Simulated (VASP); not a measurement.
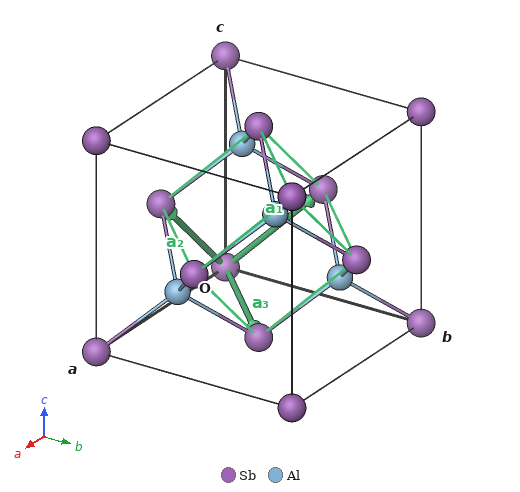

For AlSb, an entry of the Crystallography Open Database, as set up for an electronic-structure calculation: the conventional cell (thin) and a primitive cell (coloured, vectors a₁, a₂, a₃). All values are computed from the atomic coordinates in the standard setting (tolerance 0.002 Å).

a = 6.126 Å, b = 6.126 Å, c = 6.126 Å, α = 90.00°, β = 90.00°, γ = 90.00°.

What is the centring, and how are the primitive vectors built?

F, face-centred cubic, with lattice points at (0, 0, 0), (1/2, 1/2, 0), (1/2, 0, 1/2), (0, 1/2, 1/2). a₁ = 1/2 b + 1/2 c; a₂ = 1/2 a + 1/2 c; a₃ = 1/2 a + 1/2 b.

Give the primitive cell's size and content.

Edges 4.332, 4.332, 4.332 Å; angles 60.00°, 60.00°, 60.00°; volume 57.47 Å³, 1/4 of the conventional cell; 2 of its 8 atoms.

The PBE single point behind this (2 atoms in its input) took 14 s on one MPI rank of Intel Xeon Platinum 8375C (Ice Lake). Launch command: `mpirun -np 1 vasp_std > vasp.out`. The host was shared with other jobs.
